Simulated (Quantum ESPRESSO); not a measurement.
# A series of single points on NiPt

System: NiPt (P4/mmm, 2 atoms in the cell).
Method: Kohn-Sham DFT of a periodic cell, PBEsol, GBRV 1.5 PBEsol, spin-polarised (Quantum ESPRESSO 7.5).

The 7 runs differ only in the geometry, by an even scaling of the cell at fixed fractional positions. The structure derives from a Materials Project entry.

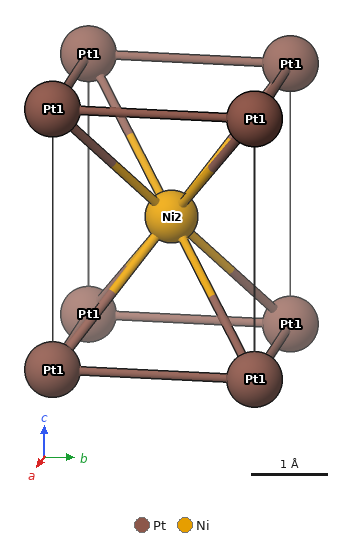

Figure 1. The structure of run 4 (ball-and-stick view of the cell of the calculation, seen slightly off an axis; atoms are numbered from 1 in the order of the input). An atom can appear more than once, as a periodic image.

### Input of run 4
```
&CONTROL
  calculation = 'scf'
  prefix = 'pwscf'
  outdir = './tmp'
  pseudo_dir = './pseudo'
  tprnfor = .true.
  tstress = .true.
  disk_io = 'low'
/
&SYSTEM
  ibrav = 0
  celldm(1) = 8
  nat = 2
  ntyp = 2
  ecutwfc = 45
  ecutrho = 360
  nbnd = 28
  occupations = 'smearing'
  smearing = 'fd'
  degauss = 0.00367493
  nspin = 2
  starting_magnetization(1) = 0
  starting_magnetization(2) = 0.0556
/
&ELECTRONS
  conv_thr = 4d-10
  electron_maxstep = 120
  mixing_beta = 0.3
/
ATOMIC_SPECIES
Pt   195.0840 pt_pbesol_v1.4.uspp.F.UPF
Ni    58.6934 ni_pbesol_v1.4.uspp.F.UPF
CELL_PARAMETERS alat
  0.6401305031342   0.0000000000000   0.0000000000000
  0.0000000000000   0.6401305031342   0.0000000000000
  0.0000000000000   0.0000000000000   0.8452555982839
ATOMIC_POSITIONS crystal
Pt     0.0000000000    0.0000000000    0.0000000000
Ni     0.5000000000    0.5000000000    0.5000000000
K_POINTS automatic
10 10 8 0 0 0
```

### File pp_density.in of run 4
```
&INPUTPP
  prefix = 'pwscf'
  outdir = './tmp'
  filplot = 'density.dat'
  plot_num = 0
/
&PLOT
  nfile = 1
  filepp(1) = 'density.dat'
  iflag = 3
  output_format = 6
  fileout = 'density.cube'
/
```

### File pp_potential.in of run 4
```
&INPUTPP
  prefix = 'pwscf'
  outdir = './tmp'
  filplot = 'potential.dat'
  plot_num = 11
/
&PLOT
  nfile = 1
  filepp(1) = 'potential.dat'
  iflag = 3
  output_format = 6
  fileout = 'potential.cube'
/
```

### File pp_spin.in of run 4
```
&INPUTPP
  prefix = 'pwscf'
  outdir = './tmp'
  filplot = 'spin.dat'
  plot_num = 6
/
&PLOT
  nfile = 1
  filepp(1) = 'spin.dat'
  iflag = 3
  output_format = 6
  fileout = 'spin.cube'
/
```

Command:
```bash
OMP_NUM_THREADS=1 mpirun -n 2 pw.x -nk 2 -in pw.in > pw.out
OMP_NUM_THREADS=1 mpirun -n 1 pp.x -in pp_density.in > pp_density.out
OMP_NUM_THREADS=1 mpirun -n 1 pp.x -in pp_potential.in > pp_potential.out
OMP_NUM_THREADS=1 mpirun -n 1 pp.x -in pp_spin.in > pp_spin.out
```

Lattice vectors (Å) and fractional positions of run 4:
```
   2.709940    0.000000    0.000000
   0.000000    2.709940    0.000000
   0.000000    0.000000    3.578320
Pt  0.000000  0.000000  0.000000
Ni  0.500000  0.500000  0.500000
```

Run 2 has the same physical settings and fractional positions; its lattice vectors (Å) are:
```
   2.673314    0.000000    0.000000
   0.000000    2.673314    0.000000
   0.000000    0.000000    3.529958
```

### Results, with one run withheld

| run | volume per atom (Å³) | free energy per atom, from the lowest run given (meV) | pressure (GPa) |
| --- | --- | --- | --- |
| 1 | 12.351 | 15.99 | 10.40 |
| 2 | 12.614 | ? | ? |
| 3 | 12.876 | 0.00 | −1.13 |
| 4 | 13.139 | 5.09 | −5.93 |
| 5 | 13.402 | 17.63 | −10.15 |
| 6 | 13.665 | 36.66 | −13.87 |
| 7 | 13.928 | 61.44 | −17.13 |

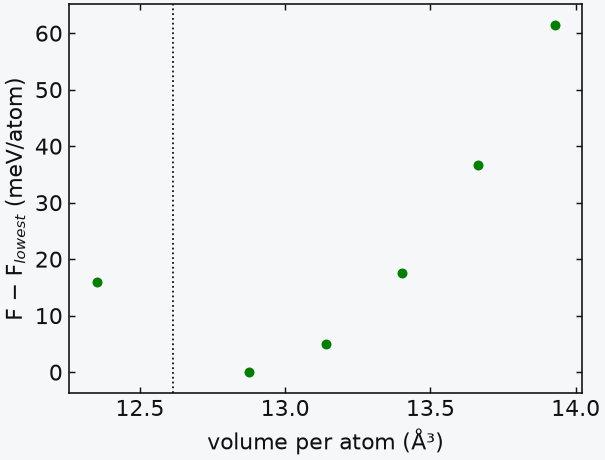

Figure 2. Free energy per atom of the runs given; the dotted line marks run 2.

Fit the runs given and predict run 2.

A cubic polynomial in V^(−2/3) (the Birch–Murnaghan form), fitted to the 6 runs given, misses them by at most 0.02 meV per atom. With x = V^(−2/3) − 0.17895 Å⁻², it reads F = 7.7939 − 4602.5 x + 6.6521e+05 x² + 2.1461e+06 x³ (meV per atom). At run 2 it gives 3.24 meV per atom, and the run itself gives 3.27. The slope of the fit gives a pressure −dF/dV of 4.75 GPa there, and the run prints 4.29 GPa. The two needn't agree exactly: the fit is approximate, and the printed stress is taken on a finite basis. The fit has its minimum at 12.842 Å³ per atom, where V d²F/dV² gives 253 GPa. Cell shape and fractional positions are held, so this is the stiffness under even scaling; the relaxed bulk modulus wasn't computed.

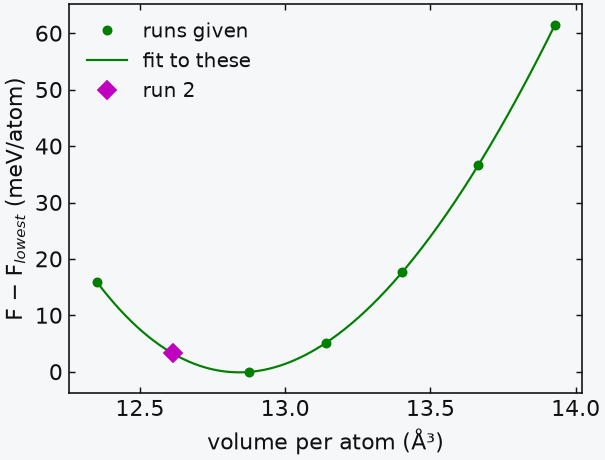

Figure 3. The fit and the withheld run.

### Some lines of the output (run 2)
```
[...]
     total energy              =    -553.65397431 Ry
     total energy              =    -553.65398141 Ry
     total energy              =    -553.65398395 Ry
     total energy              =    -553.65398026 Ry
     total energy              =    -553.65399077 Ry
     total energy              =    -553.65399099 Ry
     total energy              =    -553.65399115 Ry
     total energy              =    -553.65399117 Ry
     total energy              =    -553.65399118 Ry
     the Fermi energy is    21.1943 ev
!    total energy              =    -553.65399118 Ry
     The total energy is F=E-TS. E is the sum of the following terms:
     Computing stress (Cartesian axis) and pressure
          total   stress  (Ry/bohr**3)                   (kbar)     P=       42.92
```

Notes on the run: negative rho. Spin–orbit coupling is left out, which matters for Pt.

Run times: 7 timed runs behind this (PBEsol single point; inputs of 2 atoms) took 59 to 76 s of wall time each (median 64 s), on 2 MPI ranks of Arm Neoverse V2. The hosts were shared with other jobs.
